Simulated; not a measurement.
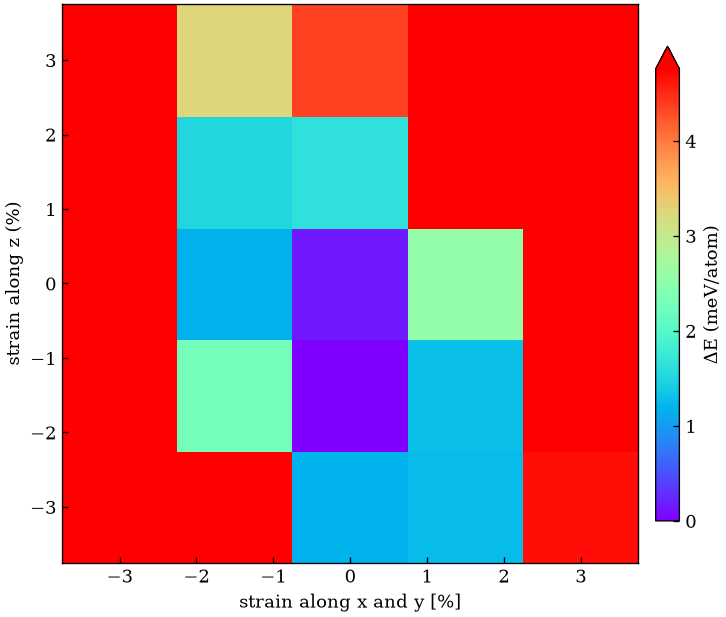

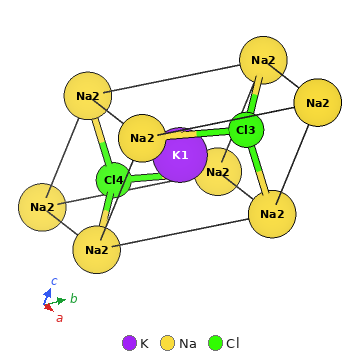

Energy landscape of KNaCl₂ (R-3m, No. 166; 4 atoms in the cell). The cell is strained homogeneously, by one strain along x and y and another along z, with fractional coordinates fixed (x along [1 0 0], z along [0 0 1] of the conventional cell). The first coordinate is: strain along x and y; the second: strain along z. The grid has 5 × 5 points. Points are written as (first, second). All energies are given in meV/atom relative to the lowest grid point. The reference cell is the one listed in the database, not relaxed at this level. The calculation used DFT PBEsol, scalar-relativistic, plane waves, PAW. Settings: cutoff 420 eV, k-mesh 6×6×6, gaussian smearing 0.05 eV, no spin polarisation.

The picture shows one coloured cell a grid point, one colour for all values above the top of the scale. The second picture is the reference structure.

Question: Where are the wells?

Answer: The lowest grid point is at (0.0 %, −1.5 %). It is the only kind of minimum in the scanned range. The highest grid point, (3.0 %, 3.0 %), lies 15.7 meV/atom above the lowest. Round the minimum the valley is strongly tilted: raising strain along x and y shifts the best value of strain along z downwards (coupling k₁₂/√(k₁₁k₂₂) about 0.6). The gap on the k-mesh is 5.0 eV at the lowest point and runs from 4.7 to 5.3 eV over the map.
